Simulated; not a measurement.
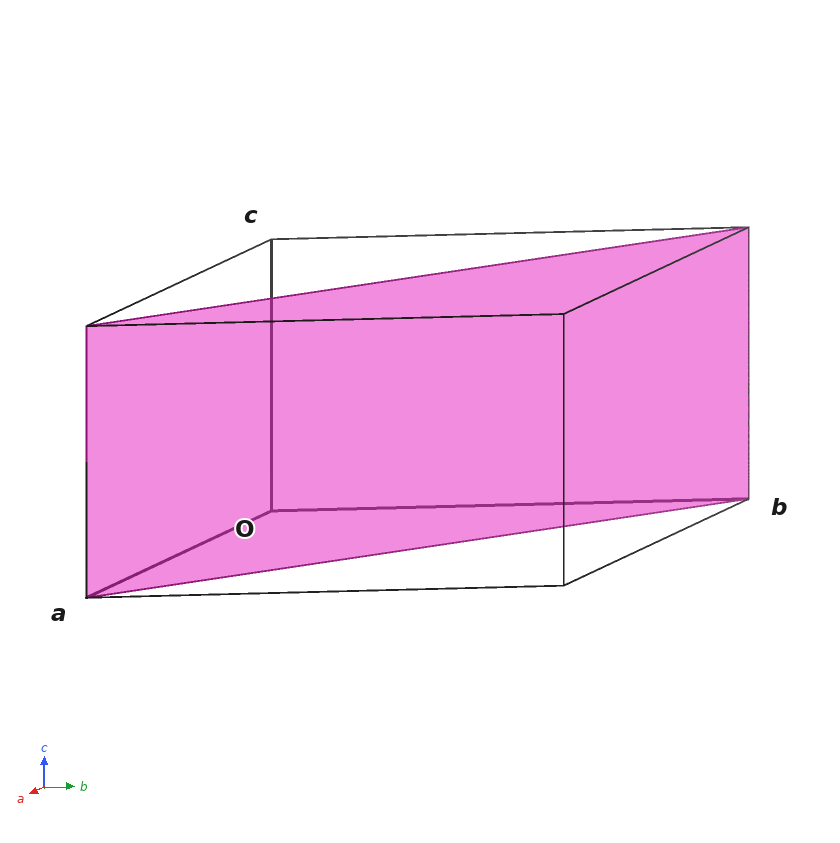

For TiO, coordinates from a relaxation at fixed volume with DFT r2SCAN, scalar-relativistic, plane waves, PAW: every member of one family of equally spaced planes, hx + ky + lz = a whole number, that cuts the unit cell is shaded (one member passes through the origin O, touching the cell only at an edge or corner). All values are computed from the atomic coordinates in the standard setting (tolerance 0.002 Å).

a = 5.029 Å, b = 5.029 Å, c = 2.894 Å, α = 90.00°, β = 90.00°, γ = 120.00°.

Index the planes.

Answer. (1 1 0), in four indices (1 1 −2 0); the opposite sign names the same planes. The member next to the origin meets the axes a at 1, b at 1, c never.

What is the spacing?

Answer. d = 2.515 Å.

The space group is P-62m (No. 189). How many reflections hkl are equivalent to this one (itself included), and does it occur?

Answer. 6 reflections are equivalent in the Laue class 6/mmm. The space group allows the reflection.

Timing: a run of the r2SCAN fixed-volume relaxation behind this (6 atoms in its input) took 2.4 min of wall time on one thread of Intel Xeon Platinum 8259CL (Skylake/Cascade Lake). The host was shared, so the time is rough. The program was a development build.
